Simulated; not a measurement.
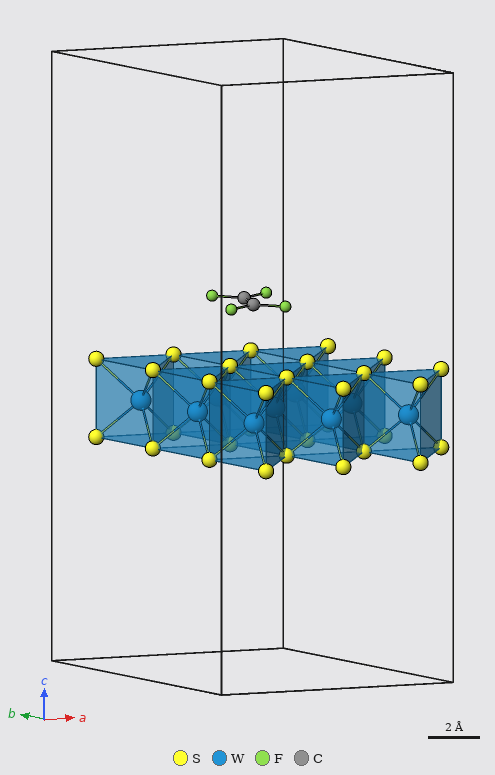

View from the side at a slight tilt, drawn as a polyhedral model. One simulation cell is framed, with atoms on its boundary repeated. Some atoms of the next cells are drawn as well.

W₉C₂S₁₈F₄, a = 9.47 Å, b = 9.47 Å, c = 24.56 Å, α = 90.00°, β = 90.00°, γ = 120.00°.

The numbers come from DFT PBE+D3(BJ), scalar-relativistic, plane waves, PAW, using cutoff 420 eV, a 2×2×1 grid in reciprocal space, Gaussian smearing of 0.05 eV, no spin polarisation.

> Is it conducting or gapped at this level?

A semiconductor at this level, with a gap of 1.93 eV on the k-mesh (the true edges may lie between mesh points, so the gap can be somewhat smaller).

Origin of the cell: a structure as deposited in the Crystallography Open Database, from which, or from its relaxed cell, a slab was cut and an adsorbate added. The atoms were relaxed in a fixed cell with DFT PBE+D3(BJ), scalar-relativistic, plane waves, PAW, but for nine held in place.

Run time: the PBE+D3(BJ) relaxation behind this (33 atoms in its input) needed 4.4 min of wall time on 4 threads of AMD EPYC 9R45 (Zen 5), with a peak memory of 5.8 GiB. The host was shared, so the time is rough. The program was a development build.
